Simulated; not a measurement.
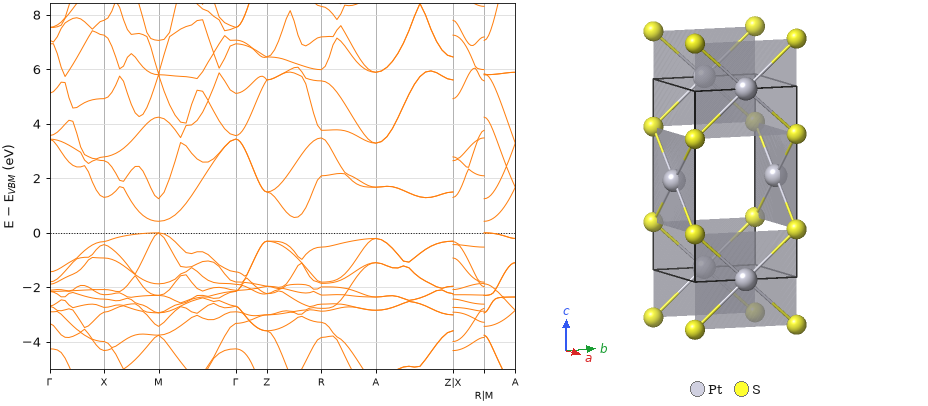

Band structure of PtS, space group P4_2/mmc, 4 atoms in the cell (a = 3.494 Å, c = 6.116 Å (tetragonal axes)), beside the structure. PBEsol, built-in PAW, no spin polarisation, no spin-orbit coupling, 8×8×5 k mesh, 420 eV cutoff, Fermi-Dirac smearing of 0.05 eV. Energies are counted from the top of the valence band.

A semiconductor. The gap along this path is 0.42 eV and direct: both edges lie at M. Two bands meet at the valence-band top at M: it is doubly degenerate (spin aside). The top valence band spans 1.6 eV and the lowest conduction band 3.0 eV. The direct gaps are 0.42 eV at M, 1.88 eV at A and 1.62 eV at X.

Spin-orbit coupling is left out, which matters for Pt. The PAW data sets were made with another functional. LDA, GGA and most meta-GGA functionals understate gaps. The cell is at −3 GPa in this functional. The cell comes from a database of computed structures, and whether it is the stable form of this composition wasn't checked.

Time and hardware: a run of the PBEsol band structure behind this (4 atoms in its input) took 8.8 s of wall time on one thread of Intel Xeon at 2.3 GHz, with a peak memory of 0.43 GiB. The host was shared, so the time is rough. The program was a development build.
